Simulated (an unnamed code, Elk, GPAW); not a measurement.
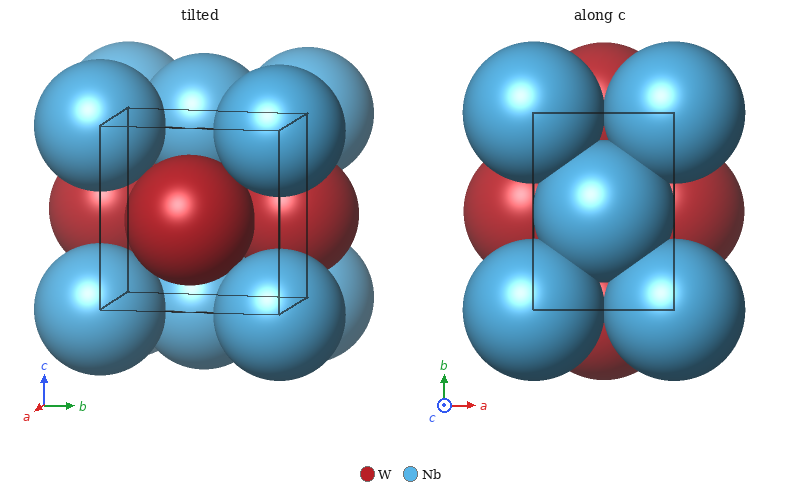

NbW, space group Cmmm (No. 65), a = 3.235 Å, b = 4.547 Å, c = 4.598 Å, α = 90.00°, β = 90.00°, γ = 90.00° (16.91 Å³/atom). Structure drawing (space-filling), viewed slightly off an axis and along the c axis. The edges of the conventional unit cell are marked. The cell is a structure listed in the Materials Project. It needn't be the stable form of this composition.

The cell was scaled uniformly, at fixed shape and fractional positions, in four programs or potential sets. Alike in all runs: functional PBE; k mesh 10 × 10 × 6 on the run's cell of 2 atoms; occupations fermi-dirac, width 0.05 eV; no spin polarisation; no spin-orbit coupling.

Energies from GPAW (PAW data 1.2.1):

| volume (Å³/atom) | E − E(lowest point) (meV/atom) |
| --- | --- |
| 15.896 | 48.40 |
| 16.234 | 20.58 |
| 16.572 | 4.84 |
| 16.911 | 0.00 |
| 17.249 | 5.00 |
| 17.587 | 18.88 |
| 17.925 | 40.74 |

Fit a third-order Birch-Murnaghan equation of state to these points.

V0 = 16.90 Å³/atom, B0 = 233 GPa and B0′ = 4.1. V0 lies 0.1 % below the volume of the cell as given.

The same fit in all programs:

| program | V0 (Å³/atom) | B0 (GPa) | B0′ |
| --- | --- | --- | --- |
| GPAW (PAW data 1.2.1) | 16.90 | 233 | 4.1 |
| Elk (all-electron) | 16.95 | 232 | 4.1 |
| unnamed code (unnamed-code PAW soft_1) | ? | ? | ? |
| unnamed-code LAPW (all-electron) | 16.95 | 232 | 4.1 |

What does the unnamed code (unnamed-code PAW soft_1) give?

V0 = 16.95 Å³/atom, B0 = 233 GPa and B0′ = 4.1. The other rows span 16.90 to 16.95 Å³/atom and 232 to 233 GPa.

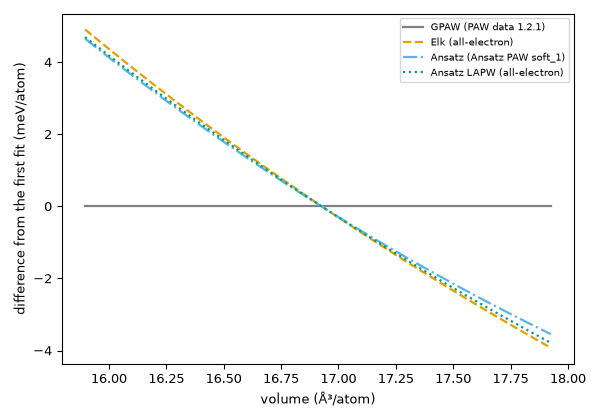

Each fitted curve, counted from its own minimum, less that of GPAW (PAW data 1.2.1). With one functional throughout, the spread comes from potentials, basis sets and numerical settings; B0′ is uncertain by a few tenths over so narrow a range.

Caveat: the cell was scaled at fixed shape and fractional positions, which overstates the stiffness of a crystal with free parameters, most of all of layers and chains.

Wall time of the runs with 2 atoms in the input: PBE equation of state in the unnamed code (2 runs), 30 s to 5.8 min each on one thread. They ran on various Intel Xeon processors. Each time covers all that its run computed. The hosts were shared with other jobs. The unnamed code was a development build.
